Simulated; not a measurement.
Zr$_{6}$Si$_{6}$SeO$_{23}$ (cell with a defect)

Input

```
crystal:
  lattice:
    - [-6.6161707342, 0.0, 0.0]
    - [0.0, 6.6161707342, 0.0]
    - [3.3080853671, -3.3080853671, -8.9654080826]
  atoms:
    - { symbol: Zr, position: [0.3333333333, 0.3333333333, 0.6666666667] }
    - { symbol: Zr, position: [0.6666666667, 0.6666666667, 0.3333333333] }
    - { symbol: Zr, position: [0.0, 0.0, 1.0] }
    - { symbol: Zr, position: [0.25, 0.75, 0.5] }
    - { symbol: Zr, position: [0.5833333333, 0.0833333333, 0.1666666667] }
    - { symbol: Zr, position: [0.9166666667, 0.4166666667, 0.8333333333] }
    - { symbol: Si, position: [0.8333333333, 0.8333333333, 0.6666666667] }
    - { symbol: Si, position: [0.1666666667, 0.1666666667, 0.3333333333] }
    - { symbol: Si, position: [0.5, 0.5, 1.0] }
    - { symbol: Si, position: [0.75, 0.25, 0.5] }
    - { symbol: Si, position: [0.0833333333, 0.5833333333, 0.1666666667] }
    - { symbol: Si, position: [0.4166666667, 0.9166666667, 0.8333333333] }
    - { symbol: Se, position: [0.8936737747, 0.7093029588, 0.7873475495] }
    - { symbol: O, position: [0.2270071081, 0.0426362922, 0.4540142161] }
    - { symbol: O, position: [0.5603404414, 0.3759696255, 0.1206808828] }
    - { symbol: O, position: [0.6259696255, 0.3103404414, 0.6206808828] }
    - { symbol: O, position: [0.9593029588, 0.6436737747, 0.2873475495] }
    - { symbol: O, position: [0.2926362922, 0.9770071081, 0.9540142161] }
    - { symbol: O, position: [0.9947112573, 0.3103404414, 0.6206808828] }
    - { symbol: O, position: [0.3280445906, 0.6436737747, 0.2873475495] }
    - { symbol: O, position: [0.661377924, 0.9770071081, 0.9540142161] }
    - { symbol: O, position: [0.2270071081, 0.411377924, 0.4540142161] }
    - { symbol: O, position: [0.5603404414, 0.7447112573, 0.1206808828] }
    - { symbol: O, position: [0.8936737747, 0.0780445906, 0.7873475495] }
    - { symbol: O, position: [0.9573637078, 0.7729928919, 0.5459857839] }
    - { symbol: O, position: [0.2906970412, 0.1063262253, 0.2126524505] }
    - { symbol: O, position: [0.6240303745, 0.4396595586, 0.8793191172] }
    - { symbol: O, position: [0.6896595586, 0.3740303745, 0.3793191172] }
    - { symbol: O, position: [0.0229928919, 0.7073637078, 0.0459857839] }
    - { symbol: O, position: [0.3563262253, 0.0406970412, 0.7126524505] }
    - { symbol: O, position: [0.6896595586, 0.0052887427, 0.3793191172] }
    - { symbol: O, position: [0.0229928919, 0.338622076, 0.0459857839] }
    - { symbol: O, position: [0.3563262253, 0.6719554094, 0.7126524505] }
    - { symbol: O, position: [0.9219554094, 0.1063262253, 0.2126524505] }
    - { symbol: O, position: [0.2552887427, 0.4396595586, 0.8793191172] }
    - { symbol: O, position: [0.588622076, 0.7729928919, 0.5459857839] }
  host:
    lattice:
      - [-3.3080853671, 3.3080853671, 2.9884693609]
      - [3.3080853671, -3.3080853671, 2.9884693609]
      - [3.3080853671, 3.3080853671, -2.9884693609]
    atoms:
      - { symbol: Zr, position: [0.0, 0.0, 0.0] }
      - { symbol: Zr, position: [0.75, 0.25, 0.5] }
      - { symbol: Si, position: [0.5, 0.5, 0.0] }
      - { symbol: Si, position: [0.25, 0.75, 0.5] }
      - { symbol: O, position: [0.1346078599, 0.3189786758, 0.8156291841] }
      - { symbol: O, position: [0.0689786758, 0.7533494917, 0.6843708159] }
      - { symbol: O, position: [0.0689786758, 0.3846078599, 0.3156291841] }
      - { symbol: O, position: [0.5033494917, 0.3189786758, 0.1843708159] }
      - { symbol: O, position: [0.6810213242, 0.4966505083, 0.8156291841] }
      - { symbol: O, position: [0.6153921401, 0.9310213242, 0.6843708159] }
      - { symbol: O, position: [0.2466505083, 0.9310213242, 0.3156291841] }
      - { symbol: O, position: [0.6810213242, 0.8653921401, 0.1843708159] }
basis:
  ecutwfc: 420
  xc_grid: 2
kpoints:
  mp_grid: { grid: [2, 2, 2], shift: [0.0, 0.0, 0.0] }
hamiltonian:
  xc: pbesol
scf:
  occupations: { method: gaussian, width: 0.02 }
output:
  forces: true
  stress: false
  eigenvalues: true
  charged_corrections: { defect_position: [0.89367377, 0.70930296, 0.78734755] }
  write_density: true
  write_potential: true
  elf: true
  volumetric_format: npy
relax:
  adjacent_minimum: "off"
  f_tol: 0.03
  max_steps: 40
```

Run with:

```sh
dft run input.yaml --threads 8 --pin off --max-ram 16384MiB --backend cpu --events-out ev --progress --plain --runs-dir out
```

The fields are those of the run's last geometry, not of the input's.

All numbers below come from an electronic-structure code, DFT PBEsol, scalar-relativistic, plane waves, PAW.

The density is the valence pseudo-density of a PAW calculation; it isn't the true density close to the nuclei.

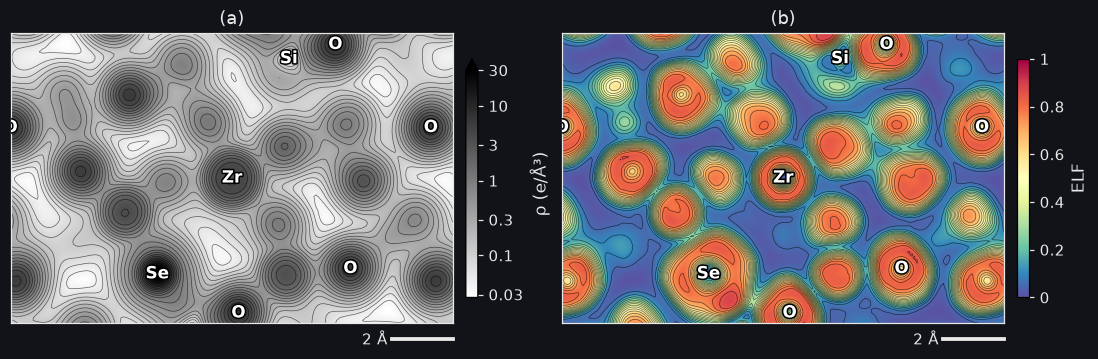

Figure 1. (a) valence pseudo-density; (b) ELF on the (111) plane of the calculation cell.

Question: What do the fields say about this system?

Answer: Atoms in the plane: Zr, Si, Se and O.
Atoms just off the plane (Zr, 0.5 Å away, Si, 0.5 Å away and O, 0.3 Å away) can leave unmarked features too.
Si–O (1.60 Å): ρ is about 1.3 e/Å³ halfway; the ELF peaks at about 0.85 between the atoms, as expected for a short, strongly polar bond.
Between the atoms the lowest density in this plane is 0.03 e/Å³.
The features right at Zr lie inside the PAW spheres, where the map follows smoothed inner orbitals and isn't to be read closely.

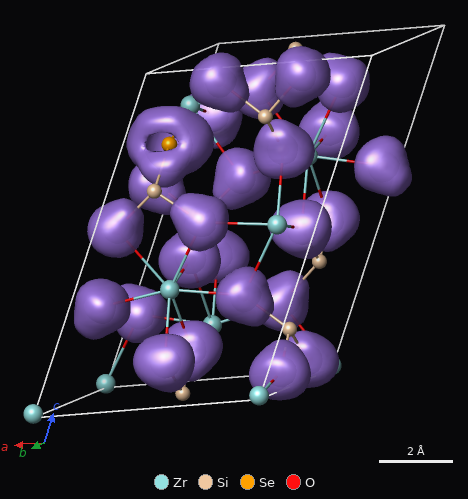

Figure 2. Isosurface of the ELF at 0.75 (purple), seen at an oblique angle. Only the valence region is drawn (cores and ρ < 0.01 e/Å³ removed). Sticks mark near contacts.

Question: Identify the bonds, lone pairs and shells in this picture.

Answer: The surface consists of 23 regions on O in which the atom's valence shell and bonds are merged and one region on Se in which the atom's valence shell and bonds are merged, counted in one cell of 36 atoms. Any copies at cell faces, edges or corners count once. Along the contacts the grid gives the following. Zr–O (1.94 Å): the ELF peaks at about 0.85 in the valence shell of O, 0.6 Å from its nucleus, and drops to about 0.30 between the two atoms (no localised pair shows between them).

Question: Does the calculation give a band gap?

Answer: It is gapped, with a Kohn–Sham gap of 3.2 eV at the computed k-points (the band edges may lie off the mesh, which would make the gap smaller).

Run time: the PBEsol relaxation behind this (36 atoms in its input) took 43 s on 8 threads of Arm Neoverse V1, with a peak memory of 2 GiB. The machine was shared, so the time is rough. The program was a development build.
